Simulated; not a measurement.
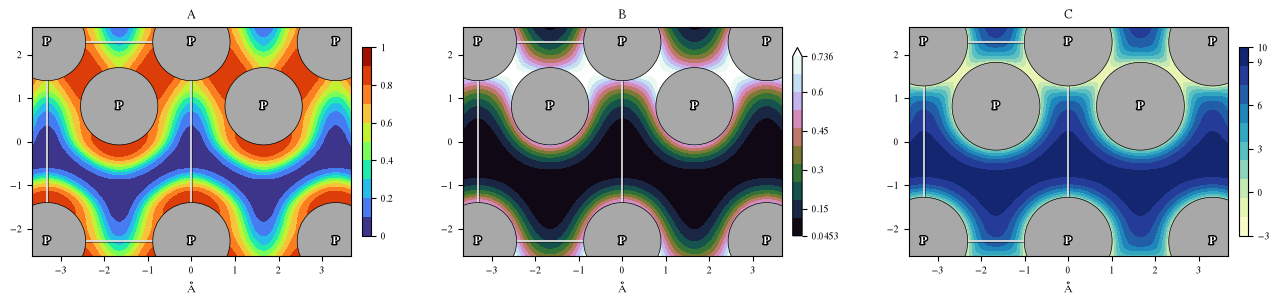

P: 3 fields on the (010) plane of the conventional cell, with unlabelled colour scales. Grey discs cover the atomic cores.

Space group Cmce; a cell that goes back to a database of computed crystals (as listed there, or changed since), not necessarily the ambient phase; computed pressure about −4 GPa in this cell.

The calculation used an electronic-structure code, Kohn-Sham DFT of a periodic cell, PBEsol with D3(BJ), built-in PAW.

**Match the panels to the quantities (electron localisation function, electrostatic potential energy of an electron and valence pseudo-density).**

Panel A: electron localisation function. Panel B: valence pseudo-density. Panel C: electrostatic potential energy of an electron (low next to the atoms, rising into the space between them). From the grid: P–P (2.22 Å): the density is about 0.75 e/Å³ at the midpoint; the ELF peaks at about 0.90 between the atoms: localised, covalent bonding.

The PBEsol+D3(BJ) single point behind this (4 atoms in its input) took 15 s (wall time) on 2 threads of Intel Xeon at 2.5 GHz (Skylake/Cascade Lake), with a peak memory of 0.42 GiB. The host was shared, so the time is rough. The program was a development build.
